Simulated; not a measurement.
**Geometry relaxation of SiO$_{2}$ (part 1 of 2)**

- system: SiO$_{2}$ (P-3m1, 3 atoms in the cell)
- method: DFT, r2SCAN, plane waves, PAW, no spin polarisation

The structure was made by swapping elements on the sites of another compound; it need not be a known phase. Some settings of this run were made unusual or wrong on purpose. Figures and captions count atoms from 1; the log counts them from 0 in places.

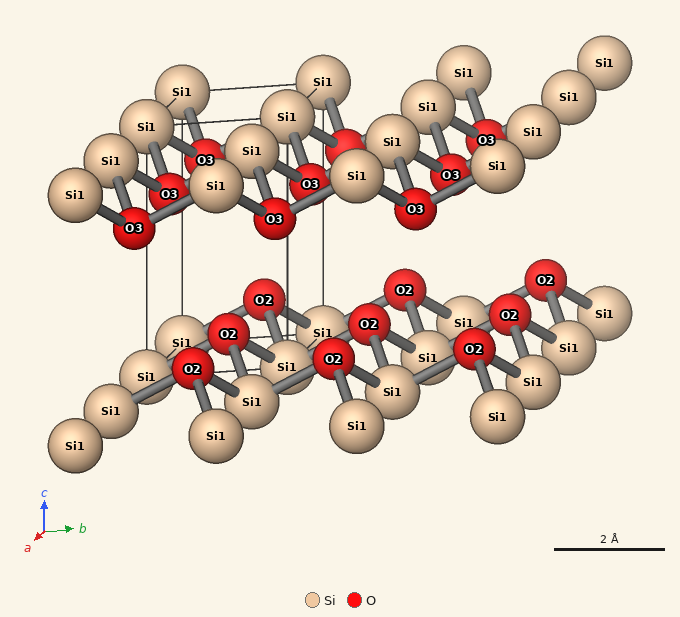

The structure as given in the input (ball-and-stick view of the cell of the calculation, repeated 3 × 3 × 1, seen slightly off an axis; atoms are numbered from 1 in the order of the input).

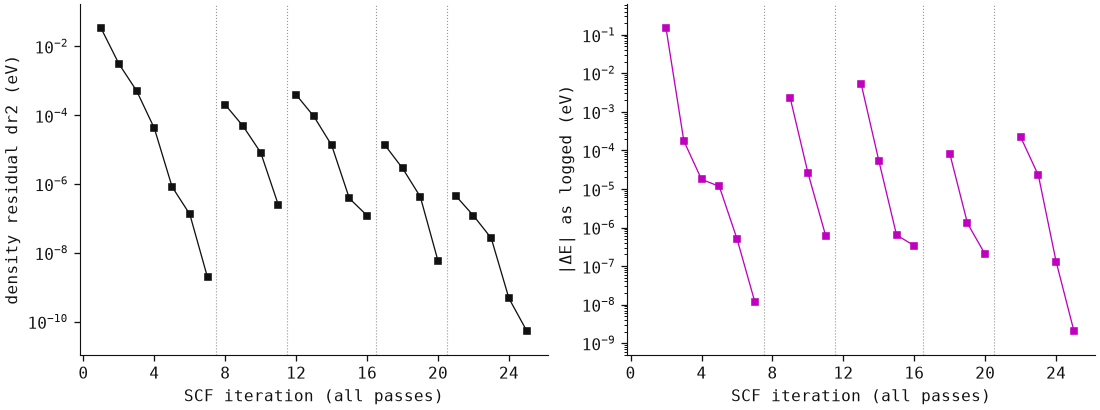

Convergence of the self-consistent field: density residual dr2 and size of the energy change against the SCF iteration. The dotted lines part the SCF passes of the relaxation: geometry steps, rejected trials and re-solves on a re-selected basis. The 5 passes take 4 to 7 iterations each, 25 in all.

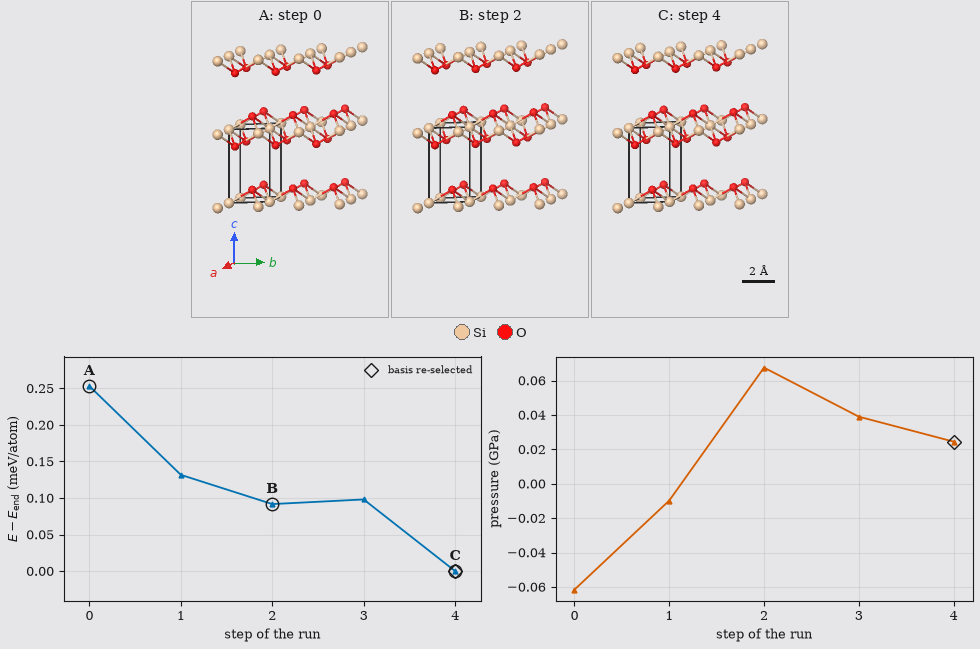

Frames of the relaxation (ball-and-stick view of the cell of the calculation, repeated 2 × 3 × 2, seen slightly off an axis) above the curves, on which the letters mark them (the first geometry is step 0 here and step 1 in the log).

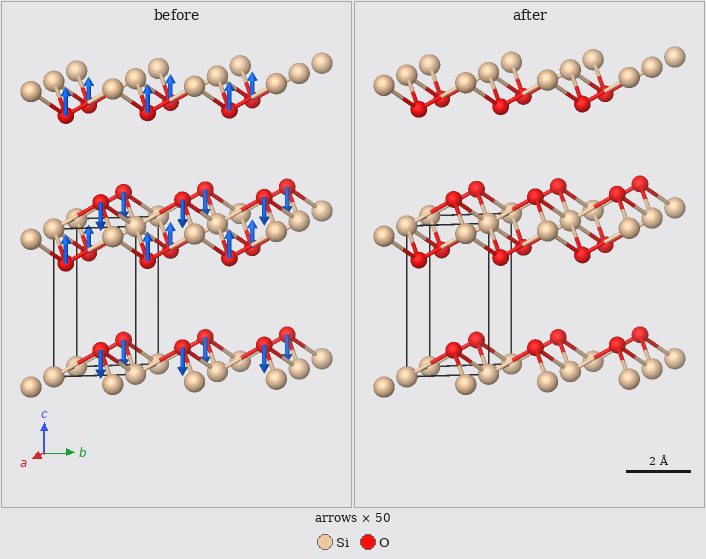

Before (left) and after (right) the relaxation, at one scale (ball-and-stick view of the cell of the calculation, repeated 2 × 3 × 2, seen slightly off an axis). The blue arrows give the displacements (without the part carried along by the change of the cell), magnified 50 times. The largest moves relative to the cell, 0.018 Å, are those of O2 and O3. Si stays in place. Cell: a = b 2.674 → 2.673 Å (−0.1 %), c 4.719 → 4.818 Å (+2.1 %). Volume +2.0 %. The space group stays P-3m1 (No. 164). Over 3 geometry steps the energy falls by 0.2 meV per atom. Largest force component: 0.0062 eV/Å at the start, 0.0029 eV/Å at the end. The pressure goes from −0.06 to 0.02 GPa. A last SCF at the same geometry on a re-selected plane-wave basis shifts the energy by −0.1 meV per atom. (Atoms are counted from 1 in the order of the input.)

The input and output of the run follow.

Input file:
```yaml
crystal:
  lattice:
    - [2.6744670054, 0.0, 0.0]
    - [-1.3372335027, 2.3161563683, 0.0]
    - [0.0, 0.0, 4.7190016788]
  atoms:
    - { symbol: Si, position: [0.0, 0.0, 0.0] }
    - { symbol: O, position: [0.3333333333, 0.6666666667, 0.1910887403] }
    - { symbol: O, position: [0.6666666667, 0.3333333333, 0.8089112597] }
basis:
  ecutwfc: 500
kpoints:
  mp_grid: { grid: [12, 12, 6] }
hamiltonian:
  xc: r2scan
scf:
  occupations: { method: fixed }
  max_iter: 60
output:
  forces: true
  eigenvalues: true
  stress: true
relax:
  adjacent_minimum: "off"
  f_tol: 0.01
  max_steps: 60
  cell: { stress_tol: 0.1 }
```

Command:
```bash
dft run input.yaml --threads 1 --pin off --max-ram 2560MiB --backend cpu --events-out ev --progress --plain --runs-dir out
```

What the program printed:
```
The last accepted step is kept in [file] (removed where the run ends without a failure and the disk answers)
Engine: dft, x86_64-unknown-linux-gnu
Pseudopotentials: kind: paw
Pseudopotential: Si, paw, valence charge 4, recommended cutoff 500 eV (meta_gga), Si.paw
Pseudopotential: O, paw, valence charge 6, recommended cutoff 500 eV (meta_gga), O.paw
Functional definition: r2SCAN
  parameter k0 = 0.174
  parameter k1 = 0.065
  parameter a1 = 4.9479
  exchange = r2scan_x(k0 = k0, k1 = k1, a1 = a1)
  correlation = r2scan_c
Crystal: 3 atoms, lattice volume = 29.232 Å³
Basis set: ecut = 500 eV, 725 PW (Γ), exchange–correlation on 80×80×144 points (64 copies of the dense FFT grid, shifted against one another)
Bands: 12, of which v1, the nominal top of the filled ones, is band 8 counted from 1 (7 counted from 0)
Symmetry: 12 space group operations
Space group: P-3m1 (ITA 164), of the structure as read, at distance tolerance 3.1e-5 Å
k-points: 100 of 864
Non-local potential: Si, projectors of the file, l = 0: 2, l = 1: 2, l = 2: 2
Non-local potential: O, projectors of the file, l = 0: 2, l = 1: 2, l = 2: 1
PAW form: soft (Blöchl's): semilocal exchange-correlation on the pseudo side does not see the compensation charge
PAW frozen core: Si, regenerated for the run's functional (the file was generated under x = pbe(κ = 0.804, μ = 0.2195149727645171), c = pbe(β = 0.06672455060314922))
PAW frozen core: O, regenerated for the run's functional (the file was generated under x = pbe(κ = 0.804, μ = 0.2195149727645171), c = pbe(β = 0.06672455060314922))
PAW one-centre angular grid: Si, 302 points (default); XC on 160 Gauss nodes
PAW one-centre angular grid: O, 302 points (default); XC on 160 Gauss nodes
Initial density: superposition of atomic densities (neutral atoms: chi_scale 0, normalization atom), corrected by the library's trained network
Initial wavefunctions: pseudopotential atomic-orbital guess
Functional: x = r2scan, c = r2scan; τ floored in thin density (d = 2e-4 eV/Å³)
SCF iter   1: F=—  HF=-1778.955692 eV  |F-HF|=—  |Δ(HF+E_count)|=         —  Δρ=8.97e-3  dr2=3.32e-2  dr2_τ=2.60e-1  ethr=1.77e-3  ⟨swp⟩=5.5  Hψ=7383  notcnv=0  defer=198
preconditioner: auto → none  [insulator: Δε(μ)=7.246 eV  Ē_g=20.328 eV  n_scr=2 (ndim 8)  ℏωp=27.5 eV  f_vac=0.127  ε∞_Penn≈2.8]
SCF iter   2: F=—  HF=-1779.101628 eV  |F-HF|=—  |Δ(HF+E_count)|=   1.46e-1  Δρ=5.39e-3  dr2=3.11e-3  dr2_τ=7.92e-4  ethr=2.07e-4  ⟨swp⟩=3.0  Hψ=3170  notcnv=0  defer=198
SCF iter   3: F=—  HF=-1779.101805 eV  |F-HF|=—  |Δ(HF+E_count)|=   1.77e-4  Δρ=1.94e-3  dr2=5.10e-4  dr2_τ=5.36e-5  ethr=1.95e-5  ⟨swp⟩=2.9  Hψ=2167  notcnv=0  defer=200
SCF iter   4: F=—  HF=-1779.101787 eV  |F-HF|=—  |Δ(HF+E_count)|=   1.77e-5  Δρ=4.81e-4  dr2=4.15e-5  dr2_τ=6.40e-6  ethr=3.19e-6  ⟨swp⟩=2.5  Hψ=2082  notcnv=0  defer=200
SCF iter   5: F=—  HF=-1779.101776 eV  |F-HF|=—  |Δ(HF+E_count)|=   1.17e-5  Δρ=9.29e-5  dr2=8.31e-7  dr2_τ=1.37e-7  ethr=2.59e-7  ⟨swp⟩=2.2  Hψ=1850  notcnv=0  defer=170
SCF iter   6: F=—  HF=-1779.101776 eV  |F-HF|=—  |Δ(HF+E_count)|=   5.09e-7  Δρ=2.39e-5  dr2=1.32e-7  dr2_τ=8.61e-9  ethr=6.25e-10  ⟨swp⟩=9.5  Hψ=8455  notcnv=0
SCF iter   7: F=-1779.101776 eV  HF=-1779.101776 eV  |F-HF|=4.22e-10  |Δ(HF+E_count)|=   1.20e-8  Δρ=3.62e-6  dr2=1.93e-9  dr2_τ=1.50e-10  ethr=6.25e-10  ⟨swp⟩=5.0  Hψ=4562  notcnv=0
SCF 1 converged in 7 iterations: F = -1779.101776 eV  dr2 = 1.93e-9
  greatest PAW one-centre occupation: 0.873 electrons in one spin orbital (limit 2), on the O atom at site 2 (counted from 0), in its partial waves of l = 0
relax step   1: F+E_penalty+E_count = -1779.10177608 eV  Δ(F+E_penalty+E_count) = +0.000e0 eV  max|allowed force component| = 6.219e-3 eV/Å  Δτ_max = 0.0000 Å  P = -0.062 GPa  Ω = 29.232 Å³  (7 SCF iters, dr2 threshold 1.00e-7 eV, accepted)
Crystal: 3 atoms, lattice volume = 29.449 Å³
Initial density: handed on by an earlier stage of this run
Initial wavefunctions: those handed on with the density
iter 1 solved again at ethr=1.57e-6 eV; its pass at ethr=3.10e-3 eV (dr2=2.51e-4 eV) is discarded
SCF iter   1: F=—  HF=-1779.099810 eV  |F-HF|=—  |Δ(HF+E_count)|=         —  Δρ=1.45e-3  dr2=2.00e-4  dr2_τ=5.00e-3  ethr=1.57e-6  ⟨swp⟩=3.0  Hψ=7713  notcnv=0  defer=200
preconditioner: auto → none  [insulator: Δε(μ)=7.297 eV  Ē_g=20.253 eV  n_scr=2 (ndim 8)  ℏωp=27.4 eV  f_vac=0.136  ε∞_Penn≈2.8]
SCF iter   2: F=—  HF=-1779.102114 eV  |F-HF|=—  |Δ(HF+E_count)|=   2.30e-3  Δρ=8.31e-4  dr2=4.84e-5  dr2_τ=1.03e-5  ethr=1.25e-6  ⟨swp⟩=3.0  Hψ=2326  notcnv=0  defer=200
SCF iter   3: F=—  HF=-1779.102140 eV  |F-HF|=—  |Δ(HF+E_count)|=   2.62e-5  Δρ=2.07e-4  dr2=8.17e-6  dr2_τ=1.76e-6  ethr=3.02e-7  ⟨swp⟩=2.4  Hψ=1881  notcnv=0  defer=200
SCF iter   4: F=-1779.102140 eV  HF=-1779.102140 eV  |F-HF|=3.84e-8  |Δ(HF+E_count)|=   6.15e-7  Δρ=2.87e-5  dr2=2.41e-7  dr2_τ=1.65e-8  ethr=1.87e-9  ⟨swp⟩=9.2  Hψ=9223  notcnv=0
SCF 2 converged in 4 iterations: F = -1779.102140 eV  dr2 = 2.41e-7
relax step   2: F+E_penalty+E_count = -1779.10213985 eV  Δ(F+E_penalty+E_count) = -3.638e-4 eV  max|allowed force component| = 1.748e-4 eV/Å  Δτ_max = 0.0069 Å  P = -0.010 GPa  Ω = 29.449 Å³  energy of the carried Pulay correction = -1.195e-4 eV  (4 SCF iters, dr2 threshold 3.00e-7 eV, accepted)
Crystal: 3 atoms, lattice volume = 29.757 Å³
Basis set: ecut = 500 eV, 737 PW (Γ), exchange–correlation on 80×80×144 points (64 copies of the dense FFT grid, shifted against one another)
iter 1 solved again at ethr=2.44e-6 eV; its pass at ethr=3.10e-3 eV (dr2=3.91e-4 eV) is discarded
```

Timing: the run behind this (3 atoms in its input) took 22 s on one thread of Intel Xeon at 2.7 GHz, with a peak memory of 0.42 GiB. The host was shared, so the time is rough. The program was a development build.
